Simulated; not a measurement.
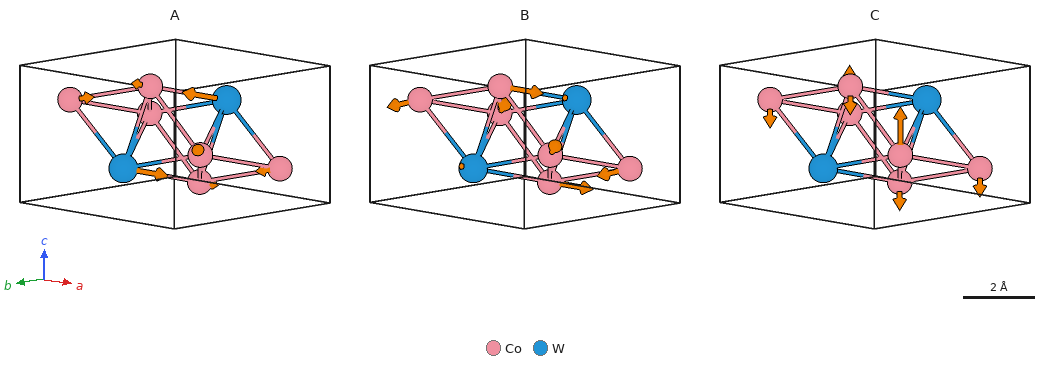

Modes of solid Co₃W, space group P6₃/mmc (No. 194), at the zone centre (one member of each degenerate set). The orange arrows are the displacements of the atoms (eigenvector over the root of the mass), of arbitrary overall length and sign. The picture is a ball-and-stick view of the cell of the calculation, seen from a free direction.

These are results of an electronic-structure code, DFT PBEsol, scalar-relativistic, plane waves, PAW, not measurements.

The frequencies depend somewhat on the k-mesh and the smearing.

**Give the symmetry species and the selection rules of each.**

A is E₂g, Raman-active by symmetry (111 cm⁻¹). B is E₁u, infrared-active by symmetry (272 cm⁻¹). C is E₂u, silent by symmetry (neither infrared- nor Raman-active) (280 cm⁻¹). The crystal has a centre of inversion, so no mode is both. In a metal the free carriers screen the infrared response.

Time and hardware: the PBEsol phonon run behind this took 17 min on 4 threads of Intel Xeon Platinum 8488C (Sapphire Rapids), with a peak memory of 7.6 GiB. The host was shared with other jobs. The program was a development build.
